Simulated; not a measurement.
**WN₂: single-point calculation (part 3 of 3)**

The same run, continued: WN₂ (slab, 12 atoms in the cell); DFT, PBE, plane waves, PAW, Ueff = 8 eV on W d, no spin polarisation; cutoff 420 eV, 10×5×1 k-mesh, Gaussian smearing of 0.05 eV. The structure derives from an entry of the Crystallography Open Database.

Geometry of the input (Å; fractional positions):
```
3.0178  0.0000  0.0000
-1.5089  5.7714  0.0000
0.0000  0.0000  26.6300
W  0.5342  0.0684  0.3192
N  0.1346  0.2692  0.3456
N  0.4679  0.9358  0.3898
W  0.0684  0.1367  0.4162
N  0.6688  0.3376  0.4427
N  0.0021  0.0042  0.4868
W  0.5936  0.1869  0.5247
N  0.1940  0.3879  0.5403
N  0.5238  0.0475  0.5882
W  0.1281  0.2560  0.6247
N  0.7234  0.4466  0.6429
N  0.0884  0.1768  0.6899
```

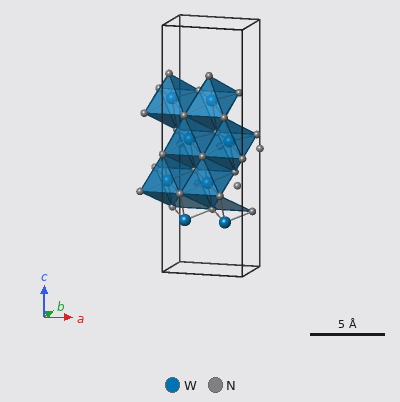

**Figure 1.** The structure as given in the input (polyhedral view of the 2 × 1 repeat of the cell, with the vacuum cut short, seen slightly off an axis; polyhedra are completed across the faces of the cell). An atom can appear more than once, as a periodic image.

**Log, continued**
```
--- Per-component energies (eV) ---
  E_band       = -1928.218133
  E_kinetic    = 2807.123075
  E_local      = -84945.601995  (includes V_loc(G=0)·N_el)
  E_nonlocal   = 369.631158
  E_hartree    = 41020.981704
  E_xc         = -1532.034608
  E_vxc        = -1543.101736  (∫ρ·V_xc dr)
  E_hubbard    = -3.673239  (on-site DFT+U / exact-exchange correction)
  E_vhub       = -7.346502  (the Hubbard potential's part of the band-sum identity)
  E_paw        = -35261.802186  (= ΣΔE_a)
  E_vpaw       = -644.934366  (= ΣTr[D̂ρ^β])
  E_aug_tail   = 0.000468  (compensation charges beyond the density's cutoff)
  E_efield     = 0.032588  (sawtooth field / dipole correction)
  E_vefield    = -5.954362  (∫n·V_field dr)
  E_ewald      = 32941.720132
  E_smearing   = -0.004823  (= −TS)
  E_closure    = 0.000000  (closes the sum)
  Σ components = -44603.627725   (vs F -44603.627725, Δ=0.00e0)
DFT+U double counting: amf (around mean field; hamiltonian.hubbard.double_counting)
--- Forces (eV/Å), atoms counted from 1 ---
  atom   1  W     -0.00443181     0.15272252     2.31924593
  atom   2  N      0.00692709    -0.70441584    -1.55169435
  atom   3  N     -0.00428714    -0.38913087    -3.01617619
  atom   4  W      0.00244120     2.02728708     4.63014300
  atom   5  N     -0.00085795    -1.19686877    -1.32526863
  atom   6  N      0.00037115     0.16662119    -0.81214822
  atom   7  W      0.00046774    -0.13340473    -0.28514283
  atom   8  N     -0.00028882     0.06860461     0.05457017
  atom   9  N      0.00025299     0.07014243    -0.00831492
  atom  10  W     -0.00078873    -0.32667865     0.19477398
  atom  11  N      0.00018490     0.20980877     0.00458273
  atom  12  N      0.00008841     0.05562599    -0.20455699
  max |Σ_I F_I| component: 3.14e-4 eV/Å
--- Band table (eV; the first three rows and the last of 26) ---
  k-point 0: bands = ["-75.2981", "-74.9298", "-74.7702", "-74.3805", "-39.8554", "-39.5398", "-39.4736", "-39.3796", "-39.1105", "-39.0277", "-38.9479", "-38.8902", "-38.7693", "-38.7596", "-38.6481", "-38.6028", "-16.0627", "-15.3644", "-14.9589", "-14.7424", "-13.4692", "-13.1109", "-13.0545", "-12.7150", "-7.1143", "-6.0490", "-5.9271", "-5.8106", "-5.3779", "-5.2135", "-5.1269", "-4.8468", "-4.6434", "-4.5912", "-4.2316", "-4.0508", "-3.6500", "-3.0208", "-2.1312", "-1.9845", "-1.8713", "-1.7139", "-1.5868", "-1.0701", "-0.9916", "-0.7437", "-0.5128", "-0.4592", "-0.2672", "-0.1916", "1.2694", "1.5602", "1.6539", "2.0533", "2.1899", "2.7462", "2.8666", "2.8682", "2.9663", "3.3024"]
  k-point 1: bands = ["-75.2981", "-74.9301", "-74.7702", "-74.3804", "-39.8554", "-39.5398", "-39.4736", "-39.3796", "-39.1105", "-39.0277", "-38.9479", "-38.8902", "-38.7694", "-38.7596", "-38.6481", "-38.6028", "-16.0571", "-15.3575", "-14.9601", "-14.7377", "-13.4760", "-13.1176", "-13.0595", "-12.7265", "-7.1017", "-6.0398", "-5.9333", "-5.8100", "-5.3631", "-5.2108", "-5.1259", "-4.8448", "-4.6010", "-4.5897", "-4.2117", "-4.0373", "-3.6153", "-3.0027", "-2.1366", "-1.9865", "-1.8932", "-1.7153", "-1.6800", "-1.0734", "-1.0090", "-0.7458", "-0.5846", "-0.4702", "-0.2453", "-0.1916", "1.2314", "1.5661", "1.6531", "2.0516", "2.1551", "2.7121", "2.8634", "2.8650", "3.0179", "3.3833"]
  k-point 2: bands = ["-75.2981", "-74.9306", "-74.7701", "-74.3802", "-39.8554", "-39.5398", "-39.4736", "-39.3796", "-39.1105", "-39.0277", "-38.9480", "-38.8902", "-38.7694", "-38.7597", "-38.6481", "-38.6028", "-16.0481", "-15.3462", "-14.9617", "-14.7301", "-13.4872", "-13.1284", "-13.0681", "-12.7446", "-7.0821", "-6.0261", "-5.9385", "-5.8090", "-5.3316", "-5.2215", "-5.1243", "-4.8417", "-4.5873", "-4.5095", "-4.2041", "-3.9884", "-3.5654", "-2.9689", "-2.1631", "-1.9896", "-1.9583", "-1.7982", "-1.7176", "-1.0798", "-1.0769", "-0.7493", "-0.6727", "-0.5014", "-0.2122", "-0.1545", "1.1945", "1.5438", "1.6517", "2.0489", "2.1024", "2.6602", "2.8587", "2.8618", "3.0714", "3.5592"]
  k-point 25: bands = ["-75.2798", "-74.9129", "-74.7505", "-74.3601", "-39.8861", "-39.6486", "-39.6246", "-39.4222", "-39.3532", "-39.2958", "-39.1385", "-38.9718", "-38.9515", "-38.7191", "-38.7164", "-38.6168", "-15.0805", "-14.9671", "-14.2298", "-14.1334", "-13.4104", "-13.1594", "-12.9683", "-12.5904", "-6.5598", "-6.3552", "-5.8844", "-5.7827", "-5.1957", "-5.1038", "-4.6700", "-4.5393", "-3.9688", "-3.8568", "-3.7630", "-3.2038", "-3.0756", "-2.8540", "-2.5729", "-2.4698", "-2.1958", "-2.0440", "-1.7021", "-1.4980", "-1.1799", "-1.0353", "-0.9229", "-0.7790", "-0.6078", "-0.2532", "1.2872", "1.6202", "2.2081", "2.4710", "2.5832", "2.7677", "2.7769", "3.0832", "3.2974", "3.5168"]
Occupation matrices written to [file]
```

**Summary**

- outcome: converged
- electrons treated: 96
- free energy: −44603.6277 eV
- Fermi energy: −0.349 eV
- gap on the k-point mesh: none (metallic)
- largest force (length of the vector): 5.055 eV/Å
- hardware: 2 threads of Intel Xeon (Sapphire Rapids), 192 GiB of memory available, shared host
- wall time: 4.2 min (CPU time 8.2 min)
- peak memory: 1.3 GiB

Settings noted for this run: scf.algorithm set to density_mixing; hamiltonian.hubbard set to {"sites": [{"species": "W", "l": "d", "u_eff": 8.0}], "double_counting": "amf"}. Spin–orbit coupling is left out, which matters for W.
